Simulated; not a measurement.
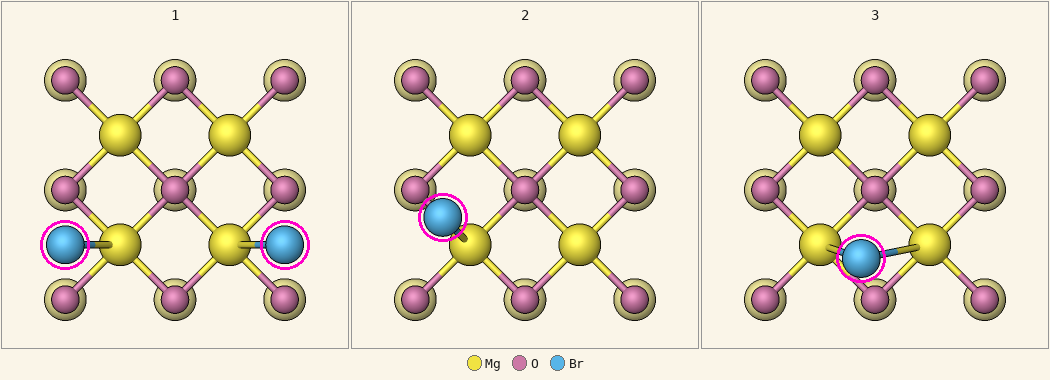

Br on a MgO(100) slab cut from the Fm-3m phase, its upper half relaxed before the scan (24 atoms of substrate and one adsorbate in a 2 × 2 cell). Br is moved over the surface cell; relaxed at each place: the height of the adsorbate's atoms; substrate rigid; the origin of the map has the adsorbate above O21. Places are given modulo a cell vector. The map is drawn in real space over the plane of the surface. The scan uses an 8 × 8 grid; 15 points were computed and 49 follow by symmetry. Places are given in fractions of the 1 × 1 surface cell. All energies are given in meV relative to the lowest grid point. Level of theory: DFT PBE, scalar-relativistic, plane waves, PAW. Settings: cutoff 420 eV, k-mesh 5×5×1, gaussian smearing 0.05 eV, spin-polarised.

The numbered pictures are structures from this grid. Rings mark the moved atoms.

Question: Rank them by energy, lowest first.

Answer: 2, at a bridge site between O and Mg, (2/8, 6/8) of the cell vectors: 89 meV; 3, at (7/8, 3/8) of the cell vectors [nearest 1 Mg at 2.79 Å and 1 O at 2.75 Å]: 148 meV; 1, at a fourfold hollow (Mg–Mg–O–O), (0/8, 4/8) of the cell vectors: 235 meV.

The map, with the structures marked:

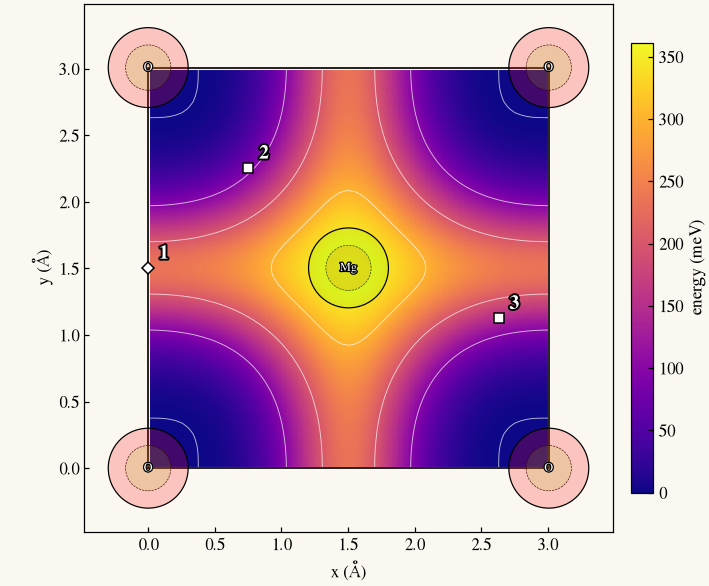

In the figure: a smooth colour map with a few white contour lines, labelled circles for the atoms of the top layer and small ones for the second layer, the outline of one cell of the plane. Between grid points the surface is interpolated.

PAW datasets: the set soft_1.

Timing: the run behind this (25 atoms in its input) took 63 min (wall time) on 8 threads of Arm Neoverse N1. The command was `dft run input.yaml --threads 8 --pin off --max-ram 22528MiB --backend cpu --events-out ev --progress --plain --runs-dir out`. The host was shared, and the program was a development build.
